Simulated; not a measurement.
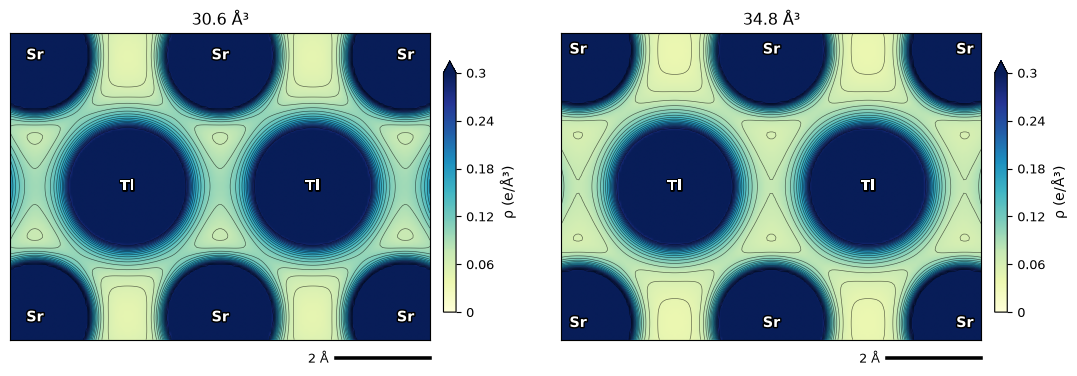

SrTl. The valence charge density (pseudo) of cells scaled evenly to different volumes (given per atom above each panel), on the (101) plane of each (indices in the axes of the cell below), at one length scale and on one colour scale.

Computed without spin polarisation.

Theory: DFT PBE, scalar-relativistic, plane waves, PAW.

The largest cell:

```
Sr Tl
1.0
     4.11189    0.00000    0.00000
     0.00000    4.11189    0.00000
     0.00000    0.00000    4.11189
Sr Tl
1 1
Direct
  0.00000 0.00000 0.00000
  0.50000 0.50000 0.50000
```

| volume (Å³/atom) | Sr–Tl contact in the plane (Å) | ρ at its midpoint (e/Å³) | pressure (GPa) | 
| --- | --- | --- | --- |
| 30.59 | 3.412 | 0.109 | 4.4 | 
| 32.68 | 3.488 | ? | ? | 
| 34.76 | 3.561 | 0.089 | 0.0 | 

> Estimate the missing row, and compare with the calculation.

Over the known rows ln ρ falls by 1.36 per Å of Sr–Tl distance (the line through the two), which gives 0.098 e/Å³ at 3.488 Å; the calculation gives 0.098 e/Å³. For the pressure, a straight line in volume between the neighbouring rows gives 2.2 GPa; the calculation gives 1.9.

Timing: 3 timed runs behind this (PBE single point; inputs of 2 atoms) needed 6.3 to 24 s of wall time each, on one thread of AMD EPYC 7R43 (Zen 3). Launch command: `dft run input.yaml --threads 1 --pin off --max-ram 2560MiB --backend cpu --events-out ev --progress --plain --runs-dir out`. The hosts were shared, so the times are rough. The program was a development build.
